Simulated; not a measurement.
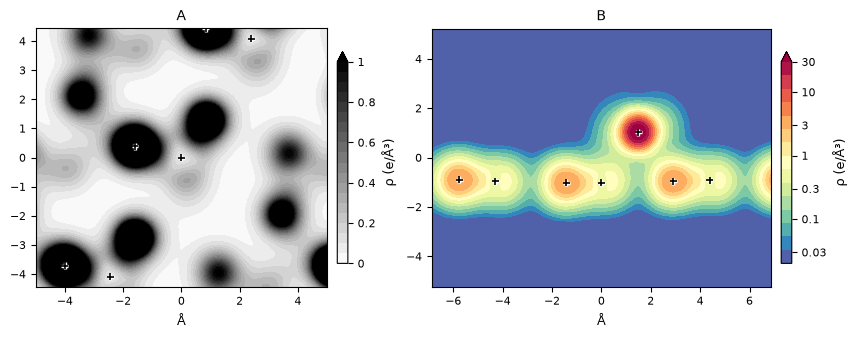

The valence pseudo-density of 2 systems, each on a plane through atoms (crosses mark nuclei in the plane).

Computed with DFT LDA, scalar-relativistic, plane waves, PAW.

System 1: HfB9N9 (slab), the (110) plane of the calculation cell, a cut from vacuum to vacuum. PAW files of the earlier set (soft_1).

System 2: CuSi8O16 (cell charge +1, with a compensating background) (cell with a defect), the (111) plane of the calculation cell. Computed without spin polarisation; PAW files of the earlier set (soft_1).

```yaml
crystal:
  lattice:
    - [-4.74600, -4.74600, 0.00000]
    - [4.74600, -4.74600, 0.00000]
    - [0.00000, 0.00000, 6.44500]
  atoms:
    - { symbol: Si, position: [0.18072, 0.50295, 0.99918] }
    - { symbol: Si, position: [0.00147, 0.17310, 0.25033] }
    - { symbol: Si, position: [0.83070, 0.50343, 0.49880] }
    - { symbol: Si, position: [0.00085, 0.83325, 0.74828] }
    - { symbol: O, position: [0.30788, 0.53906, 0.20642] }
    - { symbol: O, position: [0.96321, 0.31164, 0.45112] }
    - { symbol: O, position: [0.69165, 0.46448, 0.70485] }
    - { symbol: O, position: [0.03448, 0.69044, 0.95066] }
    - { symbol: O, position: [0.96229, 0.69582, 0.54679] }
    - { symbol: O, position: [0.69138, 0.54189, 0.29285] }
    - { symbol: O, position: [0.03548, 0.31479, 0.04732] }
    - { symbol: O, position: [0.30877, 0.46790, 0.79239] }
    - { symbol: Si, position: [0.67266, 0.00341, 0.99981] }
    - { symbol: Si, position: [0.49332, 0.68203, 0.25446] }
    - { symbol: Si, position: [0.32562, 0.00289, 0.49981] }
    - { symbol: Si, position: [0.49389, 0.32435, 0.74451] }
    - { symbol: O, position: [0.80781, 0.04105, 0.20200] }
    - { symbol: O, position: [0.46413, 0.81039, 0.46070] }
    - { symbol: O, position: [0.19148, 0.97034, 0.70461] }
    - { symbol: O, position: [0.53403, 0.19381, 0.95033] }
    - { symbol: O, position: [0.46433, 0.19521, 0.53885] }
    - { symbol: O, position: [0.19159, 0.03550, 0.29498] }
    - { symbol: O, position: [0.53375, 0.81308, 0.04904] }
    - { symbol: O, position: [0.80746, 0.96539, 0.79738] }
    - { symbol: Cu, position: [0.76194, 0.50504, 0.99847] }
```

Match each panel to its system.

Answer. Panel A is system 2, CuSi8O16: the plane holds Si and O. Si–O (1.61 Å): the density is about 1.3 e/Å³ at the midpoint. Panel B is system 1, HfB9N9: the plane holds B, N and Hf. B–N (1.43 Å): ρ at the midpoint is about 1.8 e/Å³.

Of two timed runs behind this (LDA relaxation; inputs of 19 to 25 atoms), the shorter needed 26 s of wall time and the longer 2.3 min, on one thread of Arm Neoverse V1. Launch command: `dft run input.yaml --threads 1 --pin off --max-ram 3072MiB --backend cpu --events-out ev --progress --plain --runs-dir out`. The hosts were shared with other jobs. The program was a development build.
